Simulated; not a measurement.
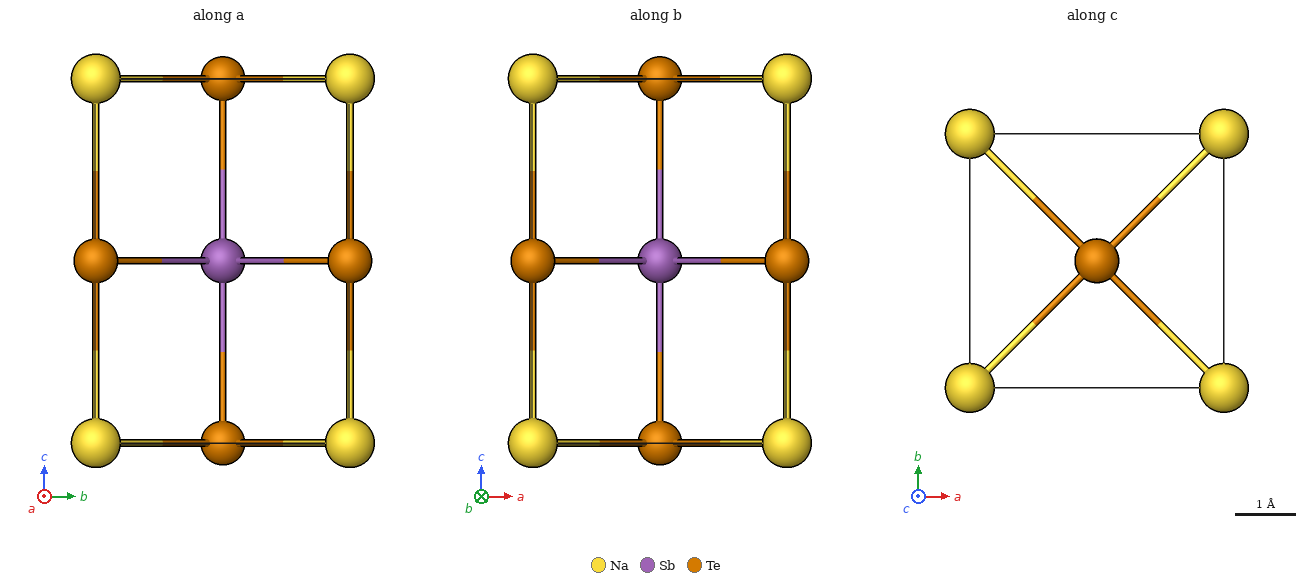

The image is a ball-and-stick drawing of a crystal, viewed along the a axis, along the b axis and along the c axis. One conventional unit cell is framed, with atoms on its boundary repeated.

Cell parameters: a = 4.30 Å, b = 4.30 Å, c = 6.17 Å, α = 90.00°, β = 90.00°, γ = 90.00°.

The composition is NaSbTe₂.

### State the space group and its number.

P4/mmm (No. 123), with Na on 1a, Sb on 1d, Te on 1b and Te on 1c.

### How many neighbours does Sb have, and of what kind?

Six Te in an octahedral arrangement at about 3.0 Å.

### Describe the connectivity.

The bonds build a three-dimensional framework.

Origin of the cell: a structure listed in the Materials Project. The cell was then strained or its atoms displaced on purpose. It was run through an electronic-structure code as a DFT input.

Run time: the PBE single point behind this (4 atoms in its input) took 25 s of wall time on one thread (processor not recorded). The program was a development build.
